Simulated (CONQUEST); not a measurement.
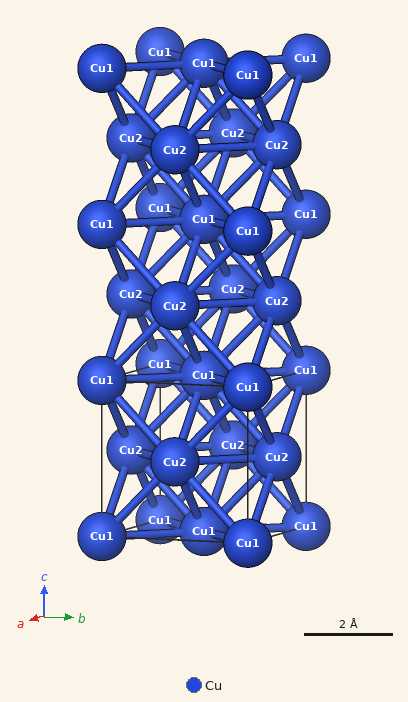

Fig. 1: The structure (ball-and-stick view of the cell 2 times as large as that of the calculation, set on its symmetry axes, repeated 1 × 1 × 3, seen slightly off an axis; atoms are numbered from 1 in the order of the input). Near neighbours in the crystal (not all of them lie inside the picture): Cu has 12 Cu at 2.54 Å.

**Cu: single-point calculation at one volume of an equation of state**

- system: Cu (Fm-3m, 2 atoms in the cell)
- method: Kohn-Sham DFT of a periodic cell, PBEsol, PseudoDojo NC PBEsol, no spin polarisation (CONQUEST 1.3)

The structure derives from an entry of the Crystallography Open Database. It belongs to a series of runs on one base structure; here: volume scaled by 0.98.

### What the program printed
```
Simulation cell dimensions:     4.7981 a0 x     4.7981 a0 x     6.7855 a0

      Atomic coordinates (a0)
         Atom         X         Y         Z  Species
            1    0.0000    0.0000    0.0000        1
            2    2.3990    2.3990    3.3928        1

         Monkhorst-Pack mesh:  10 x  10 x   7 gamma-centred
        This calculation includes non-local pseudopotentials,
         with a maximum core radius of      7.03180871

    Job title: Cu
    Job to be run: static calculation

    Ground state search:
      Support functions represented with PAO basis
      1:1 PAO to SF mapping
      Non-spin-polarised electrons
      Solving for the K matrix using diagonalisation
      Using Fermi-Dirac smearing

    Integration grid size:     32 x   32 x   40

    Integration grid spacing:  0.150 a0 x 0.150 a0 x 0.170 a0

    Number of species:  1
    --------------------------------------------------------
    |   #  mass (au)  Charge (e)  SF Rad (a0)  NSF  Label  |
    --------------------------------------------------------
    |   1     63.550      19.000        7.294   19  Cu     |
    --------------------------------------------------------
          SCF tolerance:                 0.00000100
          SCF iterations:               100

    LibXC version:  6. 2. 2
    Using the GGA functional Perdew, Burke & Ernzerhof SOL
    Using the GGA functional Perdew, Burke & Ernzerhof SOL

           radial cut-off to be used is taken to be max PAO cut-off radius for this species:    7.031809

           greatest ang. mom. for making density from PAOs:  2
    Minimum blocs/proc is      640. Maximum blocs/proc is      640
    set_atom_dens: In set_atomic_density, electrons :      38.000000000000
 matrix_size & matrix_size_padH =           38          38

    Screened ion int: energy:    -327.590017495714 Ha

    new_SC_potl: Starting.  Tolerance:  0.10000E-05

    PulayMixSC: Starting Pulay mixing, A_up =  0.500 A_dn =  0.500
    PulayMixSC: Spin non-polarised calculation.
          Harris-Foulkes Energy            :      -378.976474979830016 Ha
          GroundState Energy (E-(1/2)TS)   :      -378.976657873250417 Ha
          Free Energy (E-TS)               :      -378.976840766670875 Ha
          DFT Total Energy                 :      -378.727869269610096 Ha
          Total number of electrons        :        37.999999999999645
    PulayMixSC: Pulay iteration     1 residual:              0.77536E-02
          Harris-Foulkes Energy            :      -378.910200371627354 Ha
          GroundState Energy (E-(1/2)TS)   :      -378.910308466329809 Ha
          Free Energy (E-TS)               :      -378.910416561032207 Ha
          DFT Total Energy                 :      -378.866236975576726 Ha
          Total number of electrons        :        38.000007584656721
    PulayMixSC: Pulay iteration     2 residual:              0.33513E-02
          Harris-Foulkes Energy            :      -378.893336642922520 Ha
          GroundState Energy (E-(1/2)TS)   :      -378.893491960349763 Ha
          Free Energy (E-TS)               :      -378.893647277777063 Ha
          DFT Total Energy                 :      -378.893061925245775 Ha
          Total number of electrons        :        38.000011004043920
    PulayMixSC: Pulay iteration     3 residual:              0.38083E-03
          Harris-Foulkes Energy            :      -378.893226787397396 Ha
          GroundState Energy (E-(1/2)TS)   :      -378.893383084584400 Ha
          Free Energy (E-TS)               :      -378.893539381771461 Ha
          DFT Total Energy                 :      -378.893145741330500 Ha
          Total number of electrons        :        38.000016351941603
    PulayMixSC: Pulay iteration     4 residual:              0.13848E-03
          Harris-Foulkes Energy            :      -378.893197825684013 Ha
          GroundState Energy (E-(1/2)TS)   :      -378.893353747450988 Ha
          Free Energy (E-TS)               :      -378.893509669217906 Ha
          DFT Total Energy                 :      -378.893197763857756 Ha
          Total number of electrons        :        38.000016487178776
    PulayMixSC: Pulay iteration     5 residual:              0.54023E-05
          Harris-Foulkes Energy            :      -378.893197669227447 Ha
          GroundState Energy (E-(1/2)TS)   :      -378.893353605759842 Ha
          Free Energy (E-TS)               :      -378.893509542292179 Ha
          DFT Total Energy                 :      -378.893197623617880 Ha
          Total number of electrons        :        38.000016245341783
    PulayMixSC: Pulay iteration     6 residual:              0.32332E-05
          Harris-Foulkes Energy            :      -378.893198122295360 Ha
          GroundState Energy (E-(1/2)TS)   :      -378.893354050868709 Ha
          Free Energy (E-TS)               :      -378.893509979442001 Ha
          DFT Total Energy                 :      -378.893198122114654 Ha
          Total number of electrons        :        38.000015856340454
    PulayMixSC: Pulay iteration     7 residual:              0.22201E-06
    PulayMixSC: Reached SCF tolerance of  0.22201E-06 after      7 iterations
      | Number of electrons      =        38.000016
      |* band energy as 2Tr[K.H] =       -56.925850813235073 Ha
      |  screened ion-ion energy =      -327.590017495714449 Ha
      |  Ha correction           =         3.879512265757789 Ha
      |  XC correction           =         1.743163431891556 Ha
      | GS Energy as E-(1/2)TS   =      -378.893354050868709 Ha
      | Free Energy as E-TS      =      -378.893509979442001 Ha
      |* Harris-Foulkes energy   =      -378.893198122295360 Ha
      |* DFT total energy        =      -378.893198122114654 Ha
      |  estimated accuracy      =        -0.000000000180705 Ha

    force: Forces on atoms (Ha/a0)
    force:  Atom   X              Y              Z
    force:     1  -0.0000000000  -0.0000000000  -0.0000000000
    force:     2   0.0000000000   0.0000000000   0.0000000000

    force: Maximum force :        0.00000000(Ha/a0) on atom         1 in z direction
    force: Force Residual:        0.00000000 Ha/a0
    force: Total stress:          3.91594350     0.00000000     0.00000000 GPa
                             0.00000000     3.91594350    -0.00000000
                             0.00000000    -0.00000000     6.49003140
    force: Average pressure:     -4.77397280 GPa

    force: Finished force
    get_E_and_F: Change in energy during last step of electronic optimisation: -0.45307E-06

    BIBLIOGRAPHY: Please consider citing the following references in the conquest.bib file

    CONQUEST:         Bowler2002pt, Miyazaki2004, Nakata2020
    Basis:            Bowler2019
    DM:               Bowler:2006xr
    Pseudopotentials: Hamann2013, Bowler2019
    XC references from LibXC:
```

### File coords.dat
```
    4.7980804925     0.0000000000     0.0000000000
    0.0000000000     4.7980804925     0.0000000000
    0.0000000000     0.0000000000     6.7855105058
2
  0.0000000000   0.0000000000   0.0000000000 1 T T T
  0.5000000000   0.5000000000   0.5000000000 1 T T T
```

This output came from the following input.

### Input file
```
IO.Title Cu
IO.Coordinates coords.dat
IO.FractionalAtomicCoords T
IO.Iprint 2
IO.Iprint_init 1
General.NumberOfSpecies 1
General.PseudopotentialType hamann
AtomMove.TypeOfRun static
AtomMove.FullStress T
Grid.PointsAlongX 32
Grid.PointsAlongY 32
Grid.PointsAlongZ 40
DM.SolutionMethod diagon
Diag.MPMesh T
Diag.GammaCentred T
Diag.MPMeshX 10
Diag.MPMeshY 10
Diag.MPMeshZ 7
Diag.kT 0.00183747
minE.SCTolerance 1e-6
SC.MaxIters 100
IO.AtomChargeOutput T
%block ChemicalSpeciesLabel
1 63.550 Cu
%endblock
```

Run as:
```bash
OMP_NUM_THREADS=1 Conquest
```

### Key numbers

```csv
quantity,value
outcome,converged
space group (tolerance 0.01 Å),Fm-3m (225)
electrons treated,38
free energy,−10310.2176 eV
Fermi energy,−4.887 eV
gap on the k-point mesh,none (metallic)
pressure,−4.77 GPa
largest force (length of the vector),under 0.001 eV/Å
hardware,"1 thread of Intel Xeon (Granite Rapids), 32 GiB of memory available, shared host"
wall time,88 s
peak memory,0.65 GiB
```
